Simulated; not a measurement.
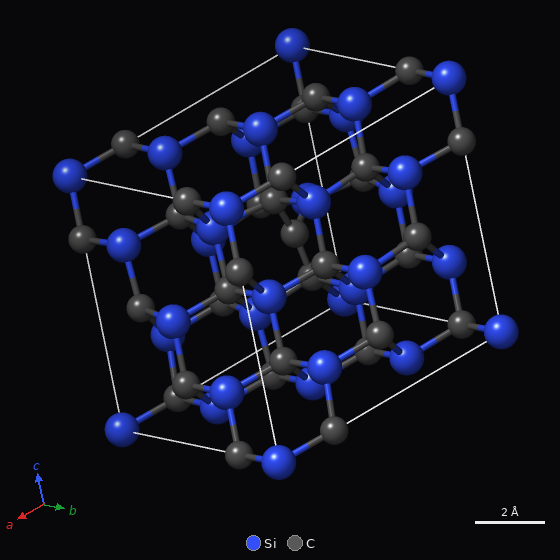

Shown here is a ball-and-stick view of the crystal, taken from a general direction. Atoms at the boundary of the supercell (the box) are drawn once for each face, edge or corner they touch. The host is SiC, in a cell of 32 sites, and the cell carries a charge of +3.

**Which defect is modelled here, and what are its neighbours?**

An interstitial carbon atom. It is bonded to two C and one Si (about 1.4 Å to C, 1.8 Å to Si).

Setup: DFT PBE, scalar-relativistic, plane waves, PAW; 420 eV cutoff, k-grid 2×2×2, Gaussian smearing of 0.01 eV, collinear spins.

**Does the defect carry a magnetic moment?**

Yes, 1.0 μB in the cell.

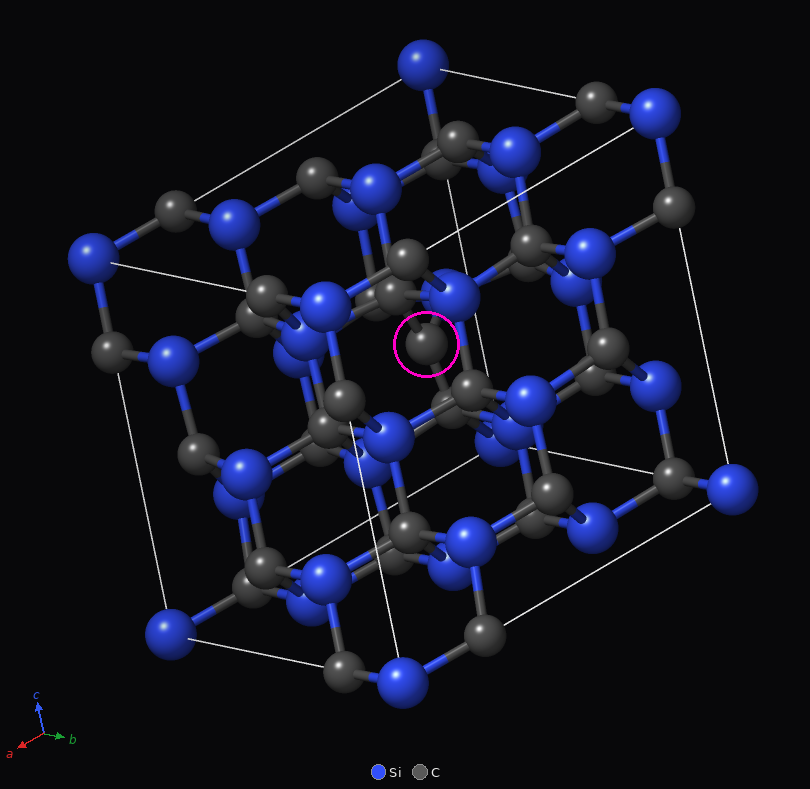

The same cell with a ring at the defect's site.

The atoms were relaxed in the host's cell with the program, DFT PBE, scalar-relativistic, plane waves, PAW.

The PBE relaxation behind this (33 atoms in its input) took 25 s of wall time on 4 threads of AMD EPYC 9R45 (Zen 5), with a peak memory of 1.1 GiB. The machine was shared, so the time is rough. The program was a development build.
